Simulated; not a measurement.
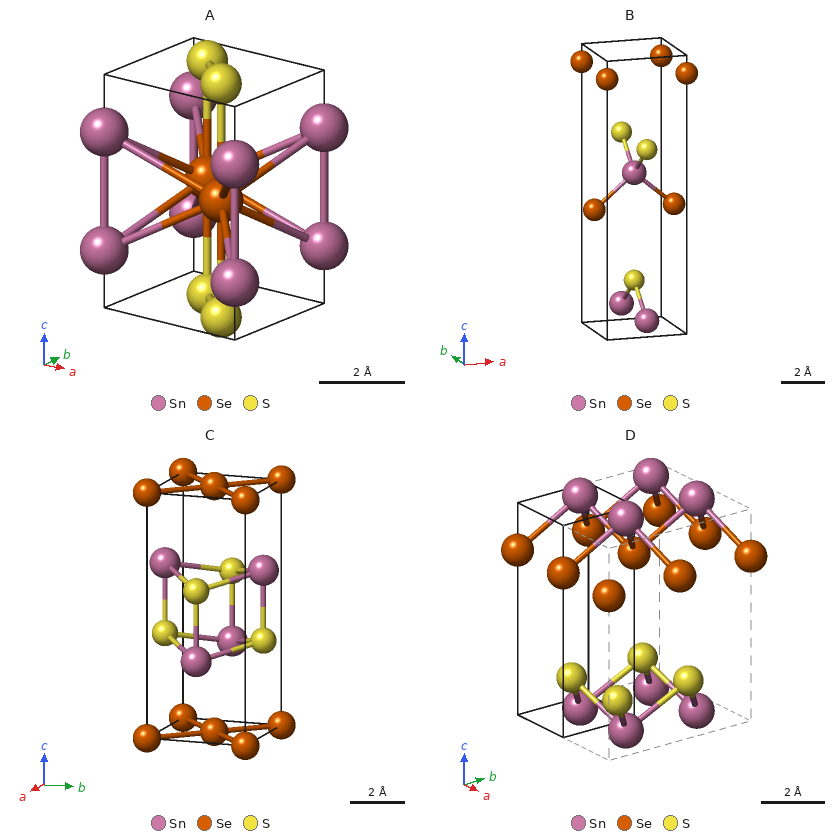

Four structures of SnSeS, each relaxed to rest (conventional cells in solid outline, small ones repeated, each panel with its own scale). Method: DFT PBE, scalar-relativistic, plane waves, PAW, without spin polarisation.

> Name the structure in each panel.

A: 6 atoms a cell on a primitive hexagonal lattice, P6/mmm; B: 6 atoms a cell on a base-centred orthorhombic lattice, Amm2; C: PbFCl type, P4/nmm; D: 3 atoms a cell on a primitive hexagonal lattice, P3m1.

> Rank them by energy, lowest first.

D, then B (+59 meV/atom), C (+143 meV/atom) and A (+705 meV/atom), energies at zero smearing.

> Collect the results in a table.

| panel | structure | E − E(lowest) (meV/atom) | volume (Å³/atom) | gap (eV) |
| --- | --- | --- | --- | --- |
| D | P3m1 | 0 | 28.9 | 0.92 |
| B | Amm2 | 59 | 33.8 | 0.32 |
| C | P4/nmm | 143 | 24.1 | metal |
| A | P6/mmm | 705 | 22.6 | metal |

Some of these may be structure types tried for this composition rather than known phases, and the most stable form need not be among them. Gaps are taken on the k-mesh or band path of each run.

Wall-clock times: PBE single point (6 atoms), 63 s; PBE cell relaxation (3 runs, 3 to 6 atoms), 46 to 94 s each. They ran on one thread of Intel Xeon 6975P-C (Granite Rapids). This isn't a like-for-like benchmark. The hosts were shared with other jobs. The program was a development build.
